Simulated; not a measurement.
Run report: MgV$_{2}$O$_{4}$, single-point calculation (part 2 of 2)

The same run, continued: MgV$_{2}$O$_{4}$ (P-1, 7 atoms in the cell); DFT r2SCAN, scalar-relativistic, plane waves, PAW, spin-polarised; cutoff 500 eV, 8×6×6 k-mesh, Gaussian smearing of 0.05 eV, collinear spins. The structure derives from a Materials Project entry.

Geometry of the input (Å; fractional positions):
```
3.0532  0.0000  0.0000
-0.0094  5.2316  0.0000
-1.5118  -1.2634  4.8880
Mg 0.0000  0.5000  0.0000
V  0.7685  0.7642  0.5376
V  0.2315  0.2358  0.4624
O  0.8480  0.1509  0.6968
O  0.3712  0.6068  0.7421
O  0.1520  0.8491  0.3032
O  0.6288  0.3932  0.2579
```

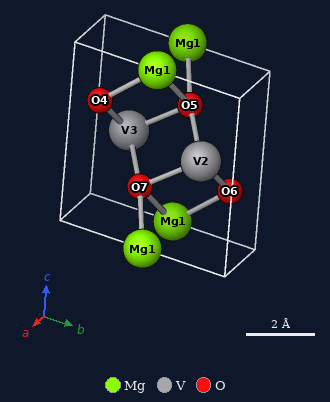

*The structure as given in the input (ball-and-stick view of the cell of the calculation, seen slightly off an axis; atoms are numbered from 1 in the order of the input).*

The program's output, continued:
```
k-points: 148 of 288 (time reversal used)
Initial density: read from a saved state, or passed on in memory by an earlier SCF of this step, an earlier step, the calling program or the single point that the run made first
Starting moments: Σ|m| = 3 μB on 4 of 7 sites; this step starts from the density that it was given
Initial wavefunctions: those read from a saved state, or passed on in memory by an earlier step or the calling program
iter 1 solved again at ethr=2.76e-11 eV; its pass at ethr=1.67e-6 eV (dr2=1.65e-8 eV) is discarded
SCF iter   1: F=—  HF=-10043.132345 eV  |F-HF|=—  |Δ(HF+E_count)|=         —  Δρ=4.37e-6 (↑4.37e-6 ↓2.31e-6)  dr2=1.65e-8  dr2_τ=1.66e-10  dr2_m=9.59e-10  M=4.000 μB ∫|m|=4.097 μB  ethr=2.76e-11  ⟨swp⟩=1.0  Hψ=49927  notcnv=0
preconditioner: auto → Resta (q_TF=auto, 2.611 Å⁻¹)  ε∞=6.2  [insulator: Δε(μ)=0.360 eV  Ē_g=11.053 eV  σ=0.050 eV  W_gap=1.00  n_scr=28 (ndim 8)  ℏωp=25.2 eV  f_vac=0.088  D(μ)=0.00/eV (n_scr^D=0)  ε∞_Penn≈6.2]
spin=Collinear: Resta preconditioning applied to the charge; magnetization (m = ρ↑ − ρ↓) channel mixes plain (no charge-response kernel on spin).
an SCF along what the orbitals of the run's state read of its open shells (or to have them read: on a GPU, or by another smearing), with 1 of the crystal's symmetry operations given up, reached no lower state that the run goes on to. This is no proof of a minimum
this state was not tested for a lower state beside it, because the mixer in use, unlike msr1, does not test its closes by its own steps (another_mixer; see scf.mixing.algorithm and scf.lower_state_search)
SCF converged after 26 iterations
Magnetization: 4.0000 μB (32.0000 up, 28.0000 down)
Absolute magnetization: 4.0996 μB (∫|ρ↑−ρ↓|, with the PAW one-centre terms)
Spin contamination: 0.0207 ħ² per cell (⟨S²⟩ above its minimum at these occupations)
Per-site moments (μB) at R_I (Å): [(0.0008296305078780903, 0.853237550306535), (1.535187111522674, 0.8173266921772252), (1.5351871115226743, 0.8173266921772253), (0.006258767603488197, 0.8173266921772252), (0.016823162592621902, 0.8642734925177563), (0.006258767603488308, 0.8173266921772253), (0.016823162592621847, 0.8642734925177564)]
Free energy (F): -10043.132345 eV
Harris-Foulkes:  -10043.132345 eV  (|F-HF|=4.76e-9)
Internal energy: -10043.132345 eV  (E = F + TS)
E sigma→0 (E₀):  -10043.132345 eV
Fermi energy:    10.265267 eV
--- Per-component energies (eV) ---
  E_band       = -836.553486
  E_kinetic    = 1448.791727
  E_local      = -5521.416744  (includes V_loc(G=0)·N_el)
  E_nonlocal   = 196.805676
  E_hartree    = 2207.847813
  E_xc         = -574.198452
  E_vxc        = -830.181463  (∫ρ·V_xc dr)
  E_paw        = -3180.467971  (= ΣΔE_a)
  E_vpaw       = -600.537946  (= ΣTr[D̂ρ^β])
  E_aug_tail   = 0.004452  (compensation charges beyond the density's cutoff)
  E_vtau       = 54.285295  (kinetic-family band-sum trace: ∫τ·v_τ [+ j·A + Jᵃ·Aᵃ] dr)
  E_ewald      = -4619.813313
  E_core_change = -0.685534  (= ΣΔE_core)
  E_smearing   = -0.000000  (= −TS)
  E_closure    = 0.000000  (closes the sum)
  Σ components = -10043.132345   (vs F -10043.132345, Δ=0.00e0)
--- Forces (eV/Å), atoms counted from 1 ---
  atom   1  Mg     0.00000000     0.00000000     0.00000000
  atom   2  V     -0.00752573     0.23118208    -0.20985939
  atom   3  V      0.00752573    -0.23118208     0.20985939
  atom   4  O     -0.00597004    -0.06252002    -0.56711109
  atom   5  O     -0.00097726    -0.03779018    -0.31152130
  atom   6  O      0.00597004     0.06252002     0.56711109
  atom   7  O      0.00097726     0.03779018     0.31152130
  max |Σ_I F_I| component: 5.55e-17 eV/Å
--- Stress (GPa, compression-positive) ---
       -9.920996      -0.021226      -0.122128
       -0.021035     -12.238574      -0.207677
       -0.122361      -0.207585      -7.604371
  P = ⅓ Tr σ = -9.9213 GPa (-99.213 kbar)
--- Band table (eV; the first three rows and the last of 296) ---
  k-point 0 ↑: bands = ["-67.9708", "-58.0039", "-57.9769", "-33.1078", "-33.0765", "-33.0545", "-30.9474", "-30.8381", "-30.7916", "-30.7097", "-30.6219", "-30.5686", "-10.9466", "-9.8408", "-9.6137", "-9.5609", "2.5754", "3.2793", "4.2893", "4.6749", "4.7579", "4.8318", "4.9583", "5.8603", "5.8771", "6.8402", "6.9522", "6.9886", "8.9629", "9.0205", "9.1663", "9.9219", "10.5920", "11.0561", "12.9652", "13.2465", "13.3185", "13.3307", "13.5529"]
  k-point 1 ↑: bands = ["-67.9708", "-58.0039", "-57.9769", "-33.1078", "-33.0766", "-33.0545", "-30.9473", "-30.8385", "-30.7914", "-30.7097", "-30.6219", "-30.5686", "-10.8953", "-9.8451", "-9.6747", "-9.5618", "2.7476", "3.1921", "4.2164", "4.6940", "4.7462", "4.9865", "5.0492", "5.8426", "5.9249", "6.4982", "6.9245", "6.9517", "8.9605", "8.9725", "9.1695", "9.9204", "10.6195", "11.0490", "12.9643", "13.2866", "13.3339", "13.3525", "13.9006"]
  k-point 2 ↑: bands = ["-67.9708", "-58.0039", "-57.9769", "-33.1076", "-33.0766", "-33.0545", "-30.9471", "-30.8394", "-30.7912", "-30.7097", "-30.6219", "-30.5686", "-10.7706", "-9.9290", "-9.7143", "-9.5923", "2.9255", "3.3079", "4.1708", "4.7338", "4.7667", "5.0508", "5.3657", "5.6588", "5.7661", "6.0921", "6.8766", "6.8865", "8.8461", "8.9832", "9.1752", "9.9177", "10.6649", "11.0377", "13.0124", "13.2455", "13.3657", "13.3932", "14.8131"]
  k-point 147 ↓: bands = ["-67.9689", "-55.7098", "-55.7095", "-33.1067", "-33.1015", "-33.0516", "-28.9032", "-28.8970", "-28.5256", "-28.5250", "-27.9891", "-27.9859", "-9.8889", "-9.8410", "-9.5881", "-9.5668", "2.7883", "3.2526", "3.9474", "4.3869", "4.9742", "5.2865", "5.3098", "5.6244", "5.8442", "6.1196", "6.3575", "6.4491", "11.3308", "11.5896", "13.2457", "13.2537", "13.5948", "13.6400", "14.0323", "14.1820", "14.3219", "14.3908", "17.8769"]
--- Löwdin populations: 7 sites ---
  site symbol       q [e]    m [muB]
     0     Mg      8.3978     0.0073
     1      V     11.6976     1.9716
     2      V     11.6976     1.9716
     3      O      6.9181     0.0011
     4      O      7.0336     0.0133
     5      O      6.9181     0.0011
     6      O      7.0336     0.0133
  spilling = 0.005063 (of n_electrons = 60.000000)
--- Bader charges: 7 sites ---
  site symbol  charge [e]  shift [e]    m [muB]
     0     Mg      1.7634     0.0040     0.0018
     1      V      1.8898     0.0004     1.8603
     2      V      1.8898     0.0004     1.8603
     3      O     -1.3267     0.0010     0.0657
     4      O     -1.4448     0.0006     0.0731
     5      O     -1.3267     0.0010     0.0657
     6      O     -1.4448     0.0006     0.0731
  estimated error of the sums over rays = 3.8e-4 e
```

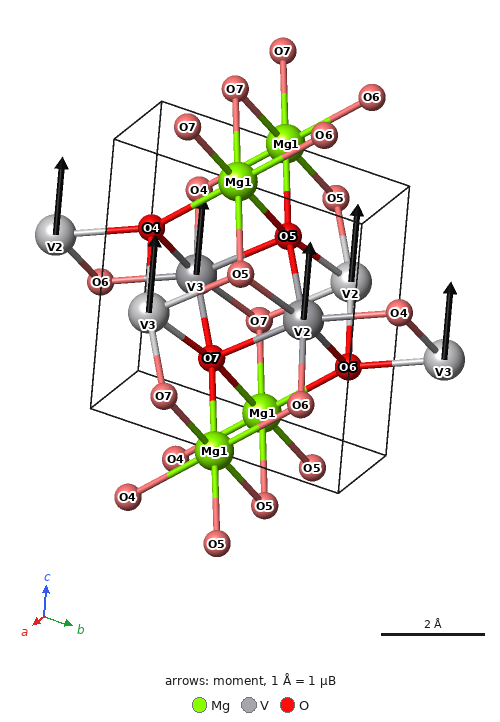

*Magnetic moments of the sites as black arrows (ball-and-stick view of the cell of the calculation, seen slightly off an axis; neighbours outside the cell are drawn fainter; atoms are numbered from 1 in the order of the input); small moments hardly show. The run is collinear, so the axis drawn is arbitrary.*

Site moments: V2, V3 (1.54 μB). They are counted near the atoms and needn't add up to the moment of the cell.

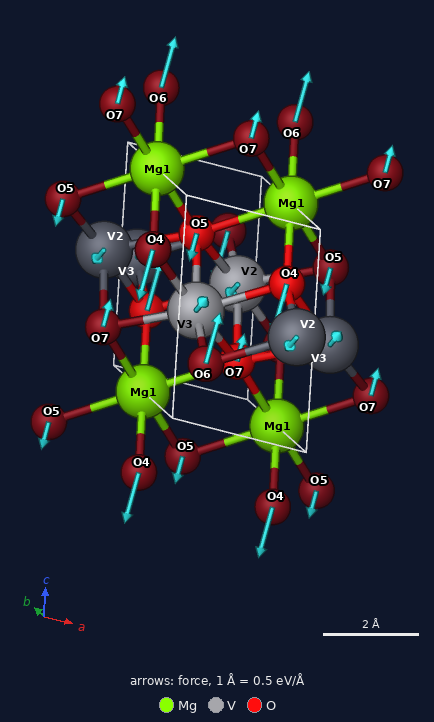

*Forces on the atoms as teal arrows (ball-and-stick view of the cell of the calculation, seen slightly off an axis; neighbours outside the cell are drawn fainter; atoms are numbered from 1 in the order of the input).*

The largest act on O4, O6 (0.57 eV/Å); O5, O7 (0.31 eV/Å); V2, V3 (0.31 eV/Å). The geometry is not a stationary point of this energy.

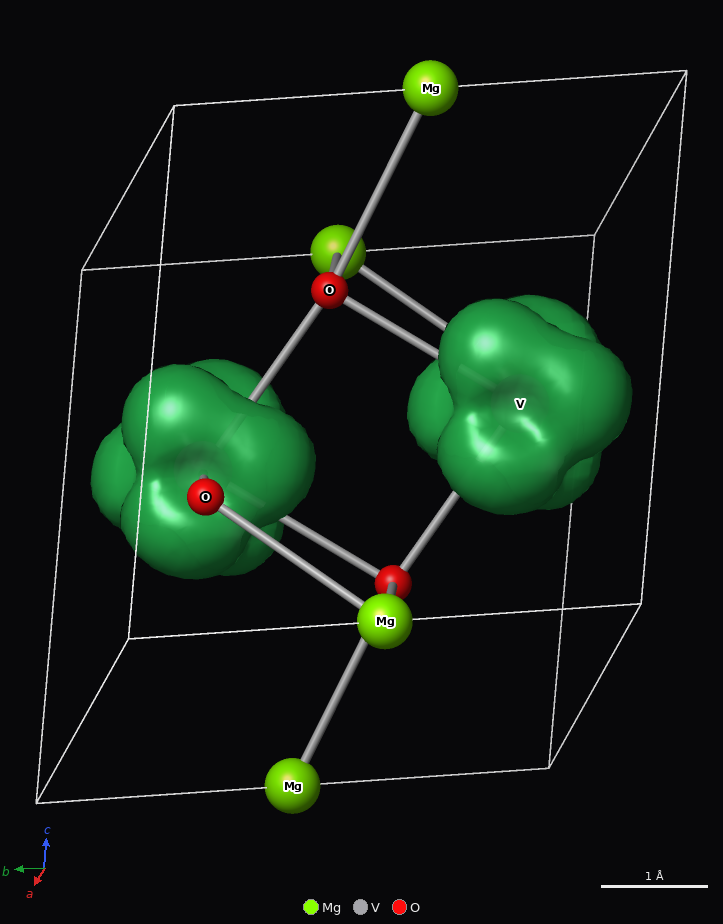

*Isosurfaces of the magnetisation density (up minus down) at +0.08 (green) and −0.08 e/Å³ (red), seen at an oblique angle. Sticks mark near contacts. The outline is the cell set on symmetry axes.*

The cell of the calculation (7 atoms) carries 4.0 μB net. Only one sign reaches the isovalue. In a PAW calculation such maps are meaningful between the atoms, not at the nuclei.

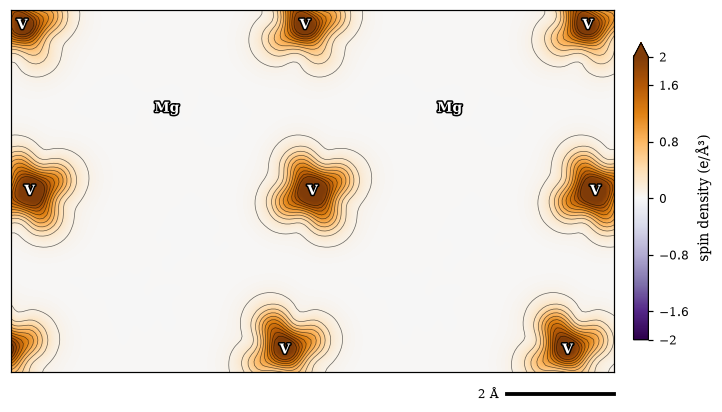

*Spin density on the (110) plane of the conventional cell.*

The plane passes through Mg and V nuclei. The cell of the calculation (7 atoms) carries 4.0 μB net.

Summary:

- outcome: converged
- space group (tolerance 0.01 Å): P-1 (2)
- electrons treated: 60
- free energy: −10043.1323 eV
- Fermi energy: 10.265 eV
- gap on the k-point mesh: 0.36 eV
- net moment of the cell: 4.00 μB
- integrated absolute moment: 4.10 μB
- pressure: −9.92 GPa
- largest force (length of the vector): 0.571 eV/Å
- wall time: 3.7 min (CPU time 7.1 min)
- peak memory: 1.9 GiB

The program warns: no lower state was ruled out. Semilocal DFT without U tends to delocalise the d electrons of such compounds and to underestimate the gap. The cell is under a tension of 9.9 GPa at this level, so it is not at its volume of zero pressure.

Hardware used: 2 threads of Arm Neoverse V2. The host was shared with other jobs. The program was a development build.
